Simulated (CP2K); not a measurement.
## Electronic structure of TiS₂ in real space

```xyz
3
Lattice="3.4120 0.0000 0.0000 -1.7060 2.9549 0.0000 0.0000 0.0000 5.6950" Properties=species:S:1:pos:R:3 pbc="T T T"
Ti    0.0000    0.0000    0.0000
S     1.7060    0.9849    4.2713
S     0.0000    1.9699    1.4238
```

Space group P-3m1.

Computed with CP2K 2026.2, Kohn-Sham DFT of a periodic cell, PBE, GTH-PBE with UZH-TZVP basis.

Core electrons are replaced by pseudopotentials, and the valence fields are smoothed inside the atomic spheres.

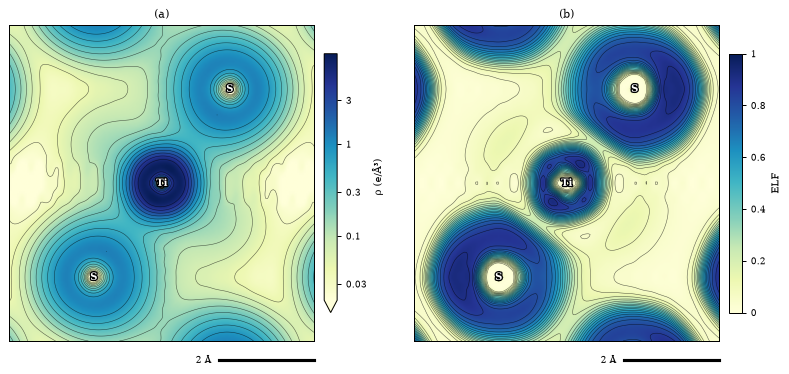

Figure 1. (a) valence charge density (pseudo); (b) electron localisation function on the (110) plane of the conventional cell.

Q: What does the map show?

A:
- The section cuts through Ti and S sites.
- Ti–S (2.43 Å): the density is about 0.46 e/Å³ at the midpoint; the ELF peaks at about 0.85 in the valence shell of S, 0.8 Å from its nucleus, and is about 0.50 at the midpoint.
- Between the atoms the lowest density in this plane is 0.01 e/Å³.
- The features right at Ti lie inside the core regions, where the map follows smoothed inner orbitals and isn't to be read closely.

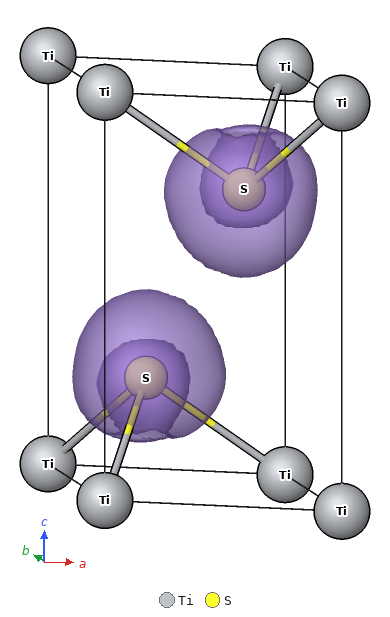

Figure 2. Isosurface of the ELF at 0.8 (purple), seen at an oblique angle. Core shells and regions of very low density are left out. Sticks mark near contacts.

Q: Describe the localisation domains.

A: The ELF exceeds this value in two regions wrapped around S (the valence shell of each), counted in one cell of 3 atoms. Any copies at cell faces, edges or corners count once.

Time and hardware: the PBE single point behind this (3 atoms in its input) took 45 s on one thread of Arm Neoverse V1. Command: `OMP_NUM_THREADS=1 cp2k.psmp -i tis2_scf.inp -o tis2_scf.out`. The host was shared with other jobs.
